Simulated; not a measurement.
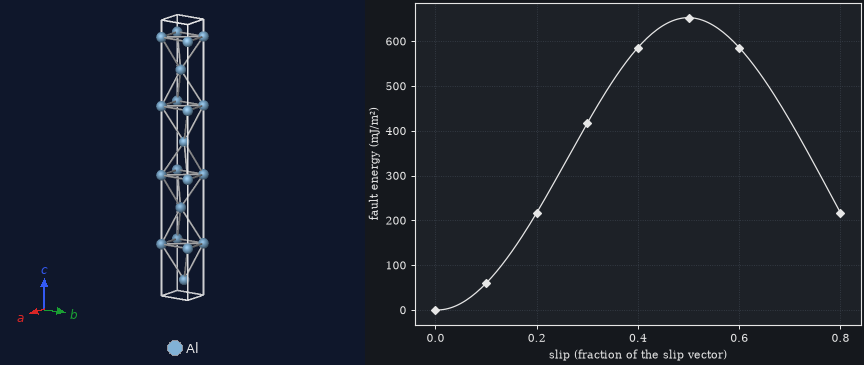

The plot gives the computed fault energy against slip for Al, space group P6_3/mmc (No. 194). The cell is drawn beside the plot.

The given structure:
```
CELL_PARAMETERS angstrom
-2.82220 0.00000 0.00000
-1.41110 -2.44410 0.00000
0.00000 0.00000 18.52412
ATOMIC_POSITIONS crystal
Al 0.00000 0.00000 0.68750
Al 0.00000 0.00000 0.18750
Al 0.33333 0.33333 0.81250
Al 0.33333 0.33333 0.31250
Al 0.00000 0.00000 0.93750
Al 0.00000 0.00000 0.43750
Al 0.66667 0.66667 0.06250
Al 0.66667 0.66667 0.56250
```

Calculation: rigid slide of a crystal across a plane by tilting cell vector c, one fault a cell, unrelaxed, by plane-wave density functional theory with PAW datasets, free energies less that of the undisturbed cell; scalar-relativistic. Level: r2SCAN, no spin polarisation.

```json
{"setting": "wave cutoff", "value": "500 eV"}
{"setting": "k mesh", "value": "19×19×3"}
{"setting": "occupations", "value": "Gaussian"}
{"setting": "smearing width", "value": "0.15 eV"}
{"setting": "k shift", "value": "(0, 0, 0) (mesh steps)"}
{"setting": "start", "value": "relaxed"}
{"setting": "height of the cut", "value": "0 (fraction of cell vector c)"}
{"setting": "slip vector", "value": "(1, 0) (multiples of cell vectors a and b)"}
```

The points at slip 0.6 and 0.8 follow from computed ones by symmetry.

From this curve and the settings, what does the calculation give for the shear traction at the same points?

The shear traction goes from 0.00 GPa at slip 0.0 to −6.75 GPa at 0.8, not monotonically, with a high of 7.00 GPa at 0.3.

| slip (fraction of the slip vector) | shear traction (GPa) |
| --- | --- |
| 0.0 | 0.00 |
| 0.1 | 4.07 |
| 0.2 | 6.75 |
| 0.3 | 7.00 |
| 0.4 | 4.51 |
| 0.5 | 0.03 |
| 0.6 | −4.51 |
| 0.8 | −6.75 |

Timing: 6 of the runs behind this (r2SCAN single point; inputs of 8 atoms) took 12 s to 2 min of wall time each (median 96 s), on 2 threads of Intel Xeon Platinum 8259CL (Skylake/Cascade Lake). Launch command: `dft run input.yaml --threads 2 --pin off --max-ram 5120MiB --backend cpu --events-out ev --progress --plain --runs-dir out`. The hosts were shared, so the times are rough. The program was a development build.
